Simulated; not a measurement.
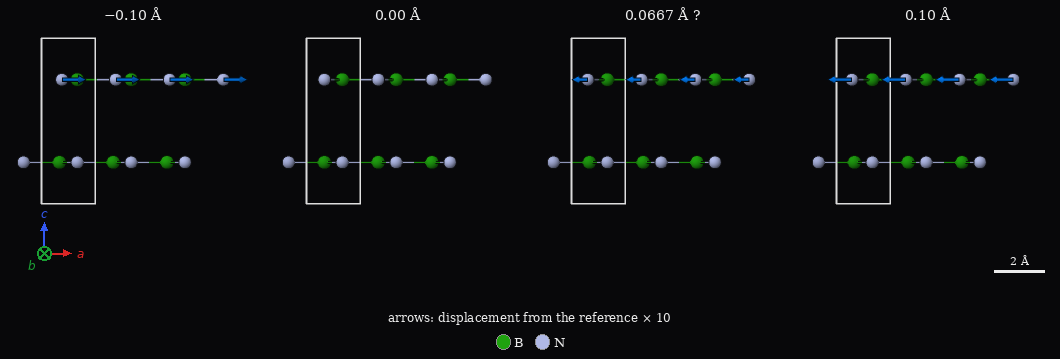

Solid BN (P6_3/mmc): an N atom (one in each cell of 4 atoms) is moved towards the nearest copy of atom 2 (B) at 1.446 Å, all else fixed. The picture is a ball-and-stick view of the cell of the calculation, repeated 3 × 3 × 1 with one cell outlined, seen along the b axis. Blue arrows: displacements from the reference.

Method: DFT PBE, scalar-relativistic, plane waves, PAW. (plane-wave cutoff 420 eV; k-point mesh 12 × 12 × 4; occupations gaussian; smearing width 0.05 eV; no spin polarisation). Energies (free energies at the smearing named) are counted from the cell as listed in its source, which wasn't relaxed.

```
displacement (Å)  E − E(ref) (meV/cell)
         −0.1000                  186.5
         −0.0667                   86.1
         −0.0333                   22.2
          0.0000                    0.0
          0.0167                    5.9
          0.0333                   23.8
          0.0500                   54.7
          0.0667                      ?
          0.0833                  157.1
          0.1000                  230.5
```

### One row is withheld. What is its energy?

A straight line between the two neighbours gives 106.1 meV/cell. A cubic through the four nearest rows (0.0333, 0.0500, 0.0833, 0.1000) gives, with Lagrange weights, (−0.1658)(23.8) + (0.6640)(54.7) + (0.6680)(157.1) + (−0.1662)(230.5) = 99.0 meV/cell. The calculation gives 99.0 meV/cell, so the cubic is right to the digits shown and the straight line 7.1 meV/cell too high, as the curve bends upwards here.

The whole profile:

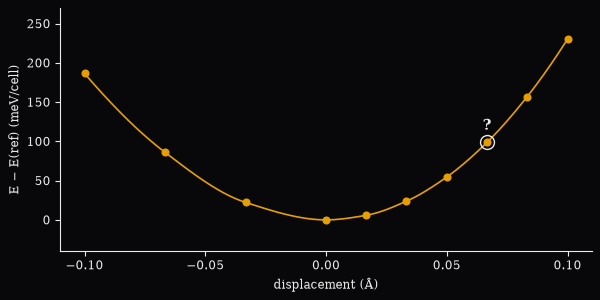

Limits of the set-up: without a dispersion correction the spacing of layers or molecules that only dispersion holds together is unreliable.

Time and hardware: 10 of the runs behind this (PBE single point; inputs of 4 atoms) took 1.6 to 2.6 s of wall time each (median 2.5 s), on 1 to 2 threads of AMD EPYC 7R43 (Zen 3) or Arm Neoverse V2. Launch command of the longest: `dft run input.yaml --threads 2 --pin off --max-ram 5120MiB --backend cpu --events-out ev --progress --plain --runs-dir out`. The hosts were shared, and the program was a development build.
